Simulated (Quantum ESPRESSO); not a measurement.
**A series of single points on Li2TiO3**

System: Li2TiO3 (C2/c, 12 atoms in the cell).
Method: Kohn-Sham DFT of a periodic cell, LDA, GBRV 1.5 LDA, no spin polarisation (Quantum ESPRESSO 7.5).

The 7 runs differ only in the geometry, by an even scaling of the cell at fixed fractional positions. The structure derives from a Materials Project entry.

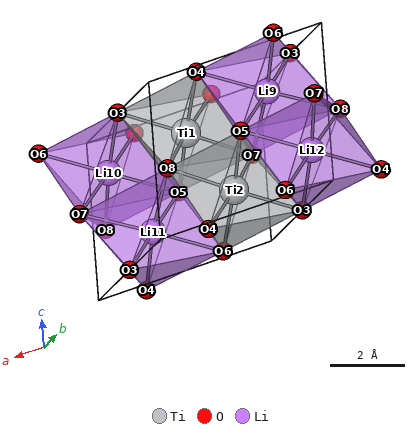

Figure 1. The structure of run 4 (polyhedral view of the cell of the calculation, seen at an oblique angle; polyhedra are completed across the faces of the cell; atoms are numbered from 1 in the order of the input).

### Input of run 4
```
&CONTROL
  calculation = 'scf'
  prefix = 'pwscf'
  outdir = './tmp'
  pseudo_dir = './pseudo'
  tprnfor = .true.
  tstress = .true.
  disk_io = 'nowf'
/
&SYSTEM
  ibrav = 0
  nat = 12
  ntyp = 3
  ecutwfc = 45
  ecutrho = 360
  nbnd = 48
  occupations = 'smearing'
  smearing = 'fd'
  degauss = 0.00367493
/
&ELECTRONS
  conv_thr = 2.4d-09
  electron_maxstep = 120
  mixing_beta = 0.5
/
ATOMIC_SPECIES
Ti    47.8670 ti_lda_v1.4.uspp.F.UPF
O     15.9990 o_lda_v1.2.uspp.F.UPF
Li     6.9400 li_lda_v1.4.uspp.F.UPF
CELL_PARAMETERS angstrom
   2.5710433931   -4.2808173300    0.0000000000
   2.5710433931    4.2808173300    0.0000000000
  -1.8802585557    0.0000000000    4.6697643259
ATOMIC_POSITIONS crystal
Ti     0.5896021000    0.4103979000    0.7500000000
Ti     0.4103979000    0.5896021000    0.2500000000
O      0.0000000000    0.5000000000    0.0000000000
O      0.6493845900    0.7983304600    0.0111928800
O      0.5000000000    0.0000000000    0.5000000000
O      0.3506154100    0.2016695400    0.9888071200
O      0.2016695400    0.3506154100    0.4888071200
O      0.7983304600    0.6493845900    0.5111928800
Li     0.2437255100    0.7562744900    0.7500000000
Li     0.9194118500    0.0805881500    0.7500000000
Li     0.7562744900    0.2437255100    0.2500000000
Li     0.0805881500    0.9194118500    0.2500000000
K_POINTS automatic
6 6 5 0 0 0
```

Command:
```bash
OMP_NUM_THREADS=1 mpirun -n 2 pw.x -nk 2 -in pw.in > pw.out
```

Lattice vectors (Å) and fractional positions of run 4:
```
   2.571043   -4.280817    0.000000
   2.571043    4.280817    0.000000
  -1.880259    0.000000    4.669764
Ti  0.589602  0.410398  0.750000
Ti  0.410398  0.589602  0.250000
O  -0.000000  0.500000  0.000000
O   0.649385  0.798330  0.011193
O   0.500000 -0.000000  0.500000
O   0.350615  0.201670  0.988807
O   0.201670  0.350615  0.488807
O   0.798330  0.649385  0.511193
Li  0.243726  0.756274  0.750000
Li  0.919412  0.080588  0.750000
Li  0.756274  0.243726  0.250000
Li  0.080588  0.919412  0.250000
```

Run 5 differs from it as follows:
```diff
-   2.5710433931   -4.2808173300    0.0000000000
-   2.5710433931    4.2808173300    0.0000000000
-  -1.8802585557    0.0000000000    4.6697643259
+   2.5880706668   -4.3091679399    0.0000000000
+   2.5880706668    4.3091679399    0.0000000000
+  -1.8927109620    0.0000000000    4.7006908187
```

### Results, with one run withheld

| run | volume per atom (Å³) | free energy per atom, from the lowest run given (meV) | pressure (GPa) | gap on the mesh (eV) |
| --- | --- | --- | --- | --- |
| 1 | 8.052 | 3.37 | 5.30 | 2.54 |
| 2 | 8.223 | 0.00 | 0.75 | 2.50 |
| 3 | 8.395 | 1.23 | −3.33 | 2.46 |
| 4 | 8.566 | 6.62 | −7.00 | 2.41 |
| 5 | 8.737 | ? | ? | ? |
| 6 | 8.909 | 28.15 | −13.22 | 2.33 |
| 7 | 9.080 | 43.57 | −15.86 | 2.29 |

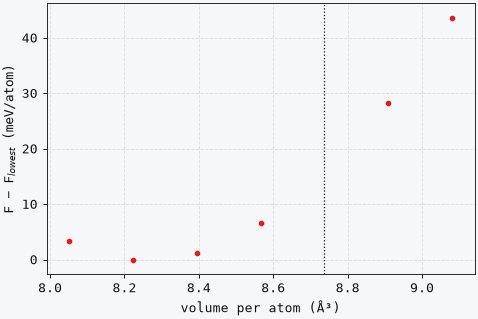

Figure 2. Free energy per atom of the runs given; the dotted line marks run 5.

Fit the runs given and predict run 5.

A cubic polynomial in V^(−2/3) (the Birch–Murnaghan form), fitted to the 6 runs given, misses them by at most 0.01 meV per atom. With x = V^(−2/3) − 0.23963 Å⁻², it reads F = 4.9631 − 1992 x + 1.9522e+05 x² + 74043 x³ (meV per atom). At run 5 it gives 15.68 meV per atom, and the run itself gives 15.72. The slope of the fit gives a pressure −dF/dV of −10.11 GPa there, and the run prints −10.28 GPa. The two needn't agree exactly: the fit is approximate, and the printed stress is taken on a finite basis. The fit has its minimum at 8.260 Å³ per atom, where V d²F/dV² gives 203 GPa. Cell shape and fractional positions are held, so this is the stiffness under even scaling; the relaxed bulk modulus wasn't computed. The gap on the mesh goes, without turning, from 2.54 eV in run 1 to 2.29 eV in run 7; run 5 has 2.37 eV. These are gaps of this functional on this mesh, which can miss the band edges; they aren't the measured gap.

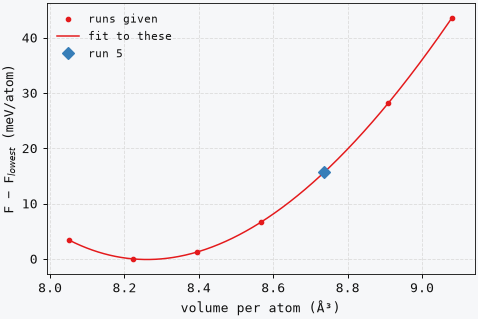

Figure 3. The fit and the withheld run.

### Some lines of the output (run 5)
```
[...]
     total energy              =    -490.93644912 Ry
     total energy              =    -490.93707094 Ry
     total energy              =    -490.93721443 Ry
     total energy              =    -490.93719867 Ry
     total energy              =    -490.93721592 Ry
     total energy              =    -490.93721525 Ry
     total energy              =    -490.93721574 Ry
     total energy              =    -490.93721578 Ry
     total energy              =    -490.93721579 Ry
     the Fermi energy is     7.6101 ev
!    total energy              =    -490.93721579 Ry
     The total energy is F=E-TS. E is the sum of the following terms:
     Computing stress (Cartesian axis) and pressure
          total   stress  (Ry/bohr**3)                   (kbar)     P=     -102.83
```

Notes on the run: negative rho.

Run times: 7 timed runs behind this (LDA single point; inputs of 12 atoms) needed 1.9 to 2.7 min of wall time each (median 2.6 min), on 2 MPI ranks of Arm Neoverse V1. The hosts were shared, so the times are rough.
